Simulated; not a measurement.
TiSi: several calculations on one system

**1. Relaxation**

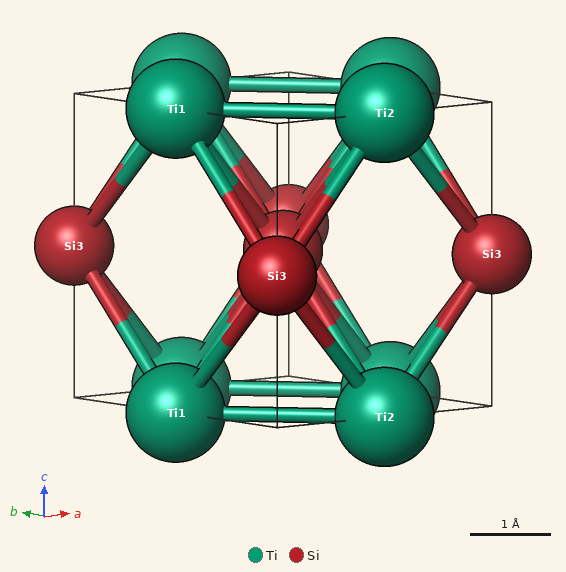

A crystal of TiSi (set up in Cmmm), before the relaxation. Style: ball-and-stick. Shown: the cell of the calculation, from a free direction.

Case: biaxial strain in the a-b plane of -3.0 %; c and atoms relaxed.

The calculation used an electronic-structure code, DFT r2SCAN, scalar-relativistic, plane waves, PAW.

The input:
```yaml
crystal:
  lattice:
    - [3.5177027553, 0.0, 0.0]
    - [0.0, 4.0428174627, 0.0]
    - [0.0, 0.0, 3.8762761647]
  atoms:
    - { symbol: Ti, position: [0.0, 0.5, 0.0] }
    - { symbol: Ti, position: [0.5, 0.0, 0.0] }
    - { symbol: Si, position: [0.0, 0.0, 0.5] }
    - { symbol: Si, position: [0.5, 0.5, 0.5] }
basis:
  ecutwfc: 500
kpoints:
  mp_grid: { grid: [14, 12, 14] }
hamiltonian:
  xc: r2scan
scf:
  occupations: { method: gaussian, width: 0.1 }
output:
  forces: true
  stress: true
  eigenvalues: true
relax:
  adjacent_minimum: "off"
  f_tol: 0.008
  max_steps: 40
  cell: { stress_tol: 0.015, fix: [a, b, gamma] }
```

Command:
```bash
dft run input.yaml --threads 2 --pin off --max-ram 5120MiB --backend cpu --events-out ev --progress --plain --runs-dir out
```

### Predict the outcome.

No atom moves by more than 0.005 Å relative to the cell. The drawn cell changes as follows: a unchanged at 3.518 Å, b unchanged at 4.043 Å, c 3.876 → 3.902 Å (+0.7 %); the volume changes by +0.7 %. Near-neighbour distances that change, for instance: Ti1–Si4 2.617 → 2.627 Å, Ti1–Si3 2.800 → 2.809 Å. The space group stays Cmmm (No. 65). The energy falls by 2.1 meV per cell of the calculation in 2 accepted moves (3 points after the start). All forces vanish by symmetry, so only the cell relaxes. The pressure goes from 5.89 to 4.70 GPa. At 1 point the geometry stayed and the basis and grid were re-selected for the new cell (energy shift of 0.1 meV per cell of the calculation at most each time).

History of the run:

```csv
step,"E − E(0), meV/atom","pressure, GPa","volume, Å³/atom",note
0,0.00,5.89,13.782,
1,-0.50,4.62,13.878,
2,-0.50,4.69,13.872,
3,-0.54,4.70,13.872,"same geometry, new basis"
```

**2. Relaxation**

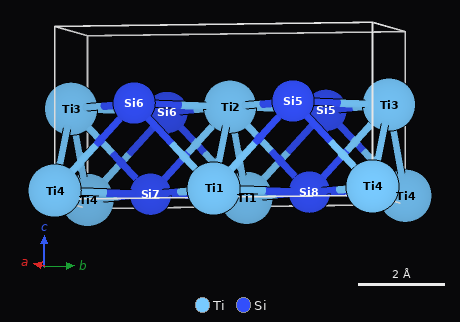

Starting structure of solid TiSi (set up in Cmmm). The picture is a ball-and-stick view of the cell of the calculation, seen from a free direction.

These are results of an electronic-structure code, DFT r2SCAN, scalar-relativistic, plane waves, PAW, not measurements.

The input:
```yaml
crystal:
  lattice:
    - [3.6939556262, 0.0, 0.0]
    - [0.0, 7.6332230837, 0.0]
    - [0.0, 0.0, 4.0688425656]
  atoms:
    - { symbol: Ti, position: [0.0, 0.5, 0.0506401621] }
    - { symbol: Ti, position: [0.5, 0.5, 0.5506612327] }
    - { symbol: Ti, position: [0.5, 0.0, 0.5506942352] }
    - { symbol: Ti, position: [0.0, 0.0, 0.050794394] }
    - { symbol: Si, position: [0.0, 0.7499987714, 0.5507746641] }
    - { symbol: Si, position: [0.0, 0.2500012286, 0.5507746641] }
    - { symbol: Si, position: [0.5, 0.2499885373, 0.050830324] }
    - { symbol: Si, position: [0.5, 0.7500114627, 0.050830324] }
basis:
  ecutwfc: 500
kpoints:
  mp_grid: { grid: [10, 6, 10] }
hamiltonian:
  xc: r2scan
scf:
  occupations: { method: gaussian, width: 0.1 }
output:
  forces: true
  stress: true
  eigenvalues: true
relax:
  adjacent_minimum: "off"
  f_tol: 0.005
  max_steps: 80
  cell: { stress_tol: 0.05 }
```

Command:
```bash
dft run input.yaml --threads 2 --pin off --max-ram 5120MiB --backend cpu --events-out ev --progress --plain --runs-dir out
```

Where does the relaxation end?

Answer. No atom moves by more than 0.005 Å relative to the cell. Cell: a 3.694 → 3.626 Å (−1.8 %), b 7.633 → 7.615 Å (−0.2 %), c 4.069 → 4.168 Å (+2.4 %). Volume +0.3 %. Among the contacts that change: Ti1–Si5 2.790 → 2.823 Å, Ti1–Si7 2.656 → 2.629 Å, Ti1–Ti2 2.748 → 2.762 Å. The space group stays Cmmm (No. 65). After 4 accepted moves (6 points after the start) the energy has fallen by 1.4 meV per atom. The largest force component goes from 0.0044 to 0.00039 eV/Å. The pressure goes from −0.14 to 0.02 GPa. The line search rejected the trial step at point 3 of the run, counted from 0. At 1 point the geometry stayed and the basis and grid were re-selected for the new cell (energy shift of less than 0.05 meV per atom at most each time). Cost: 5.3 min on 2 threads of Intel(R) Xeon(R) Platinum 8488C (Sapphire Rapids), on a shared host, peak memory 1.1 GiB.

History of the run:

```
step  E − E(0), meV/atom  largest force component, eV/Å  pressure, GPa  volume, Å³/atom                      note
   0                0.00                         0.0044          -0.14           14.341                          
   1               -0.51                         0.0021           0.00           14.334                          
   2               -1.18                         0.0122           0.76           14.307                          
   3               -0.21                         0.0418          -1.31           14.541                  rejected
   4               -1.34                         0.0057          -0.10           14.393                          
   5               -1.35                         0.0004           0.02           14.388                          
   6               -1.38                         0.0004           0.02           14.388  same geometry, new basis
```

The end point in the same view:

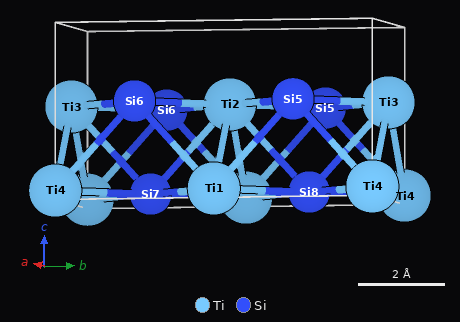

**3. A change**

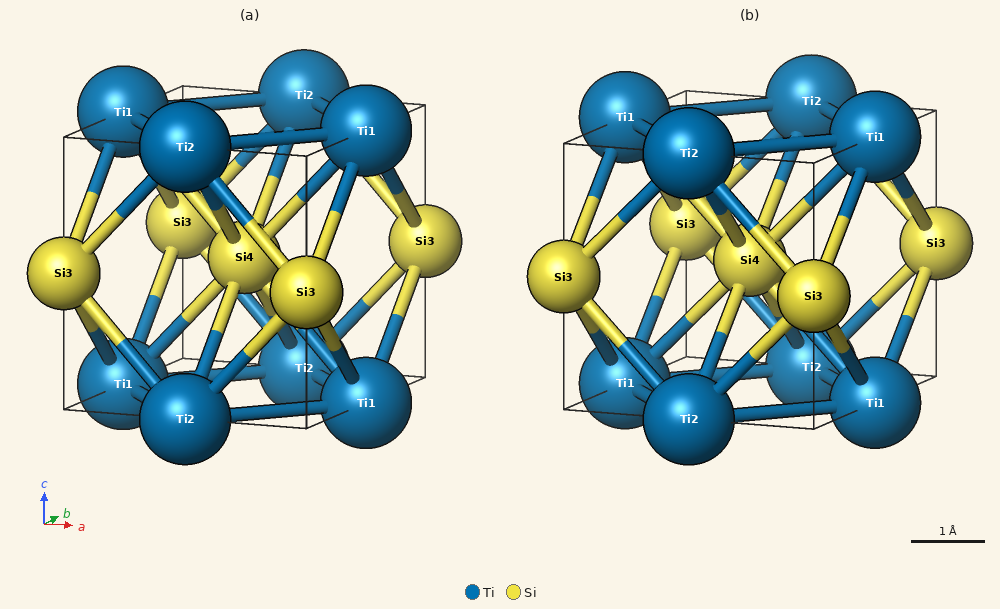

Left: crystalline TiSi (set up in Cmmm). Right: the same structure after one change, at the same scale. A ball-and-stick model of the cell of the calculation, seen slightly off an axis.

The calculation used DFT r2SCAN, scalar-relativistic, plane waves, PAW. (plane-wave cutoff 500 eV; k-point mesh 14 × 12 × 14; occupations gaussian; smearing width 0.1 eV; no spin polarisation)

> What was changed?

Biaxial strain in the a–b plane, +3.0 %, is applied. The c axis and the atoms are relaxed.

> What does the change do?

The volume changes by +3.6 %, with a 3.626 → 3.735 Å (+3.0 %), b 4.168 → 4.293 Å (+3.0 %), c 3.808 → 3.719 Å (−2.3 %). No atom moves by more than 0.005 Å relative to the cell. Near-neighbour distances before and after: Ti–Ti 2.762 → 2.845 Å, Si–Ti 2.823 → 2.840 Å, Si–Ti 2.629 → 2.636 Å. The space group stays Cmmm (No. 65). The energy rises by 15.6 meV per atom. Pressure: 0.1 GPa before, −3.6 GPa after. The principal stresses (compression positive) are −4.6 GPa along b, −6.3 GPa along a, none along the third axis.
